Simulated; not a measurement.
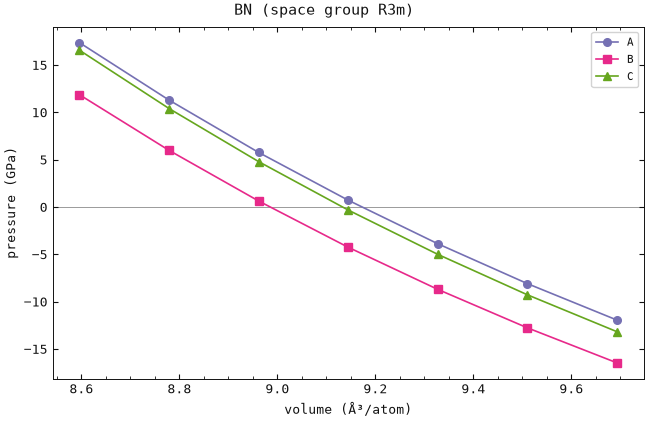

The plot gives the computed pressure against volume, with one curve for each functional, for BN (space group R3m). The labels are replaced by letters. In alphabetical order the cases are: LDA; PBEsol; r2SCAN.

Calculation: plane-wave DFT, no spin polarisation; energies at scaled volumes of the given cell, shape and fractions fixed, counted from the fit's minimum, third-order Birch-Murnaghan fit. All runs: no spin polarisation.

k mesh 12×12×12; occupations Fermi–Dirac; smearing width 0.05 eV; potentials built-in PAW.

### Which letter stands for which functional?

A: PBEsol; B: LDA; C: r2SCAN.

Caveats: the atomic fractions, and in a volume scan the shape, are frozen while scaling, which makes layered, chain and framework solids too stiff.

Time and hardware: 24 timed runs behind this (inputs of 2 atoms) took 1.5 to 34 s of wall time each (median 3.8 s), on 1 to 2 threads of Intel Xeon Platinum 8259CL (Skylake/Cascade Lake) or Intel Xeon at 2.3 GHz. The hosts were shared, and the program was a development build.
